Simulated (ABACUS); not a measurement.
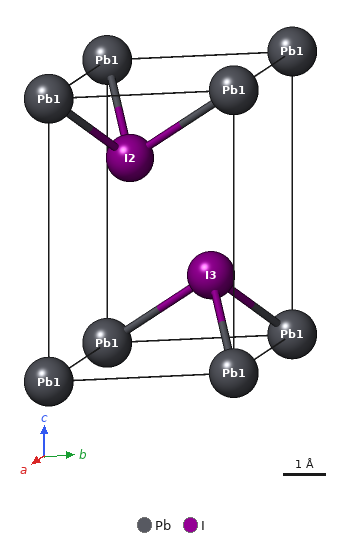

*The input geometry (ball-and-stick view of the cell of the calculation, seen slightly off an axis; atoms are numbered from 1 in the order of the input).*

Near neighbours in the crystal (not all of them lie inside the picture): Pb has 6 I at 3.21 Å; I has 3 Pb at 3.21 Å.

**Relaxation of cell and atoms, with input and output: PbI₂**

The run: relaxation of cell and atoms of PbI₂ (3 atoms in the cell). Method and program: Kohn-Sham DFT of a periodic cell, B86bPBE, SSSP 1.3 efficiency PBE (ABACUS 3.10.1).

The structure derives from an entry of the Crystallography Open Database.

Input file
```
INPUT_PARAMETERS
suffix              PbI2
calculation         cell-relax
basis_type          pw
pseudo_dir          ./
symmetry            1
dft_functional      GGA_X_B86_MGC+GGA_C_PBE
ecutwfc             55
pseudo_rcut         10
nspin               1
nbands              18
ks_solver           dav
smearing_method     fd
smearing_sigma      0.00367493
scf_thr             1e-08
scf_nmax            100
mixing_type         broyden
mixing_beta         0.7
cal_force           1
cal_stress          1
ecutrho             440
relax_nmax          60
force_thr_ev        0.02
relax_method        cg
out_stru            1
stress_thr          1
kpar                4
```

File STRU
```
ATOMIC_SPECIES
Pb 207.2000 Pb.pbe-dn-kjpaw_psl.0.2.2.UPF
I 126.9045 I.pbe-n-kjpaw_psl.0.2.UPF

LATTICE_CONSTANT
1.8897261246

LATTICE_VECTORS
4.5550000000 0.0000000000 0.0000000000
-2.2775000000 3.9447457142 0.0000000000
0.0000000000 0.0000000000 6.9770000000

ATOMIC_POSITIONS
Direct

Pb
0.0
1
0.0000000000 0.0000000000 0.0000000000 1 1 1

I
0.0
2
0.6666666667 0.3333333333 0.7350000000 1 1 1
0.3333333333 0.6666666667 0.2650000000 1 1 1
```

File KPT
```
K_POINTS
0
Gamma
6 6 3 0 0 0
```

Run on 4 threads of Intel Xeon @ 2.50GHz (Skylake/Cascade Lake), 16 GiB of memory available, shared host.

Command:
```bash
OMP_NUM_THREADS=1 mpirun -np 4 abacus > log
```

Output
```
ABACUS v3.10.1

               Atomic-orbital Based Ab-initio Computation at UStc

 ------------------------------------------------------------------------------------

 READING GENERAL INFORMATION
                           global_out_dir = OUT.PbI2/
                           global_in_card = INPUT
                               pseudo_dir = ./
                              orbital_dir =
                                    DSIZE = 4
                                    GSIZE = 1

 READING UNITCELL INFORMATION
                                    ntype = 2
                  lattice constant (Bohr) = 1.88973
              lattice constant (Angstrom) = 1

 READING ATOM TYPE 1
                               atom label = Pb
                      L=0, number of zeta = 1
                      L=1, number of zeta = 1
                      L=2, number of zeta = 1
             number of atom for this type = 1

 READING ATOM TYPE 2
                               atom label = I
                      L=0, number of zeta = 1
                      L=1, number of zeta = 1
                      L=2, number of zeta = 1
             number of atom for this type = 2

                        TOTAL ATOM NUMBER = 3
DIRECT COORDINATES
    atom                   x                   y                   z     mag                  vx                  vy                  vz
taud_Pb1            0.0000000000        0.0000000000        0.0000000000  0.0000        0.0000000000        0.0000000000        0.0000000000
taud_I1            0.6666666667        0.3333333333        0.7350000000  0.0000        0.0000000000        0.0000000000        0.0000000000
taud_I2            0.3333333333        0.6666666667        0.2650000000  0.0000        0.0000000000        0.0000000000        0.0000000000

                          Volume (Bohr^3) = 846.005
                             Volume (A^3) = 125.365

 Lattice vectors: (Cartesian coordinate: in unit of a_0)
               +4.555                  +0                  +0
              -2.2775            +3.94475                  +0
                   +0                  +0              +6.977
 Reciprocal vectors: (Cartesian coordinate: in unit of 2 pi/a_0)
            +0.219539           +0.126751                  -0
                   -0           +0.253502                  -0
                   +0                  -0           +0.143328
 The esolver type has been set to : ksdft_pw

 !!!!!!!!!!!!!!!!!!!!!!!!!!!!!!!!!!!!!!!!!!!!!!!!!!!!!!!!!
                         NOTICE
 !!!!!!!!!!!!!!!!!!!!!!!!!!!!!!!!!!!!!!!!!!!!!!!!!!!!!!!!!

 PAW POTENTIAL IS NOT SUPPORTED
 CHECK IN FILE : OUT.PbI2/warning.log

 !!!!!!!!!!!!!!!!!!!!!!!!!!!!!!!!!!!!!!!!!!!!!!!!!!!!!!!!!
                         NOTICE
 !!!!!!!!!!!!!!!!!!!!!!!!!!!!!!!!!!!!!!!!!!!!!!!!!!!!!!!!!
 Check in file : OUT.PbI2/warning.log
```

Standard output
```
ABACUS v3.10.1

               Atomic-orbital Based Ab-initio Computation at UStc

 !!!!!!!!!!!!!!!!!!!!!!!!!!!!!!!!!!!!!!!!!!!!!!!!!!!!!!!!!
                         NOTICE
 !!!!!!!!!!!!!!!!!!!!!!!!!!!!!!!!!!!!!!!!!!!!!!!!!!!!!!!!!

 PAW POTENTIAL IS NOT SUPPORTED
 CHECK IN FILE : OUT.PbI2/warning.log

 !!!!!!!!!!!!!!!!!!!!!!!!!!!!!!!!!!!!!!!!!!!!!!!!!!!!!!!!!
                         NOTICE
 !!!!!!!!!!!!!!!!!!!!!!!!!!!!!!!!!!!!!!!!!!!!!!!!!!!!!!!!!
```

File warning.log
```
Pseudopot_upf::read_pseudo_upf201_header  warning : PAW POTENTIAL IS NOT SUPPORTED
```

What the run reported

```json
{"quantity": "outcome", "value": "refused by the program"}
{"quantity": "space group (tolerance 0.01 Å)", "value": "P-3m1 (164)"}
{"quantity": "electrons treated", "value": "28"}
```

The program refused the input: “PAW POTENTIAL IS NOT SUPPORTED”

The B86bPBE cell relaxation behind this (3 atoms in its input) lasted 0.34 s of wall time on 4 MPI ranks of Intel Xeon Platinum 8259CL (Skylake/Cascade Lake). The machine was shared with other jobs.
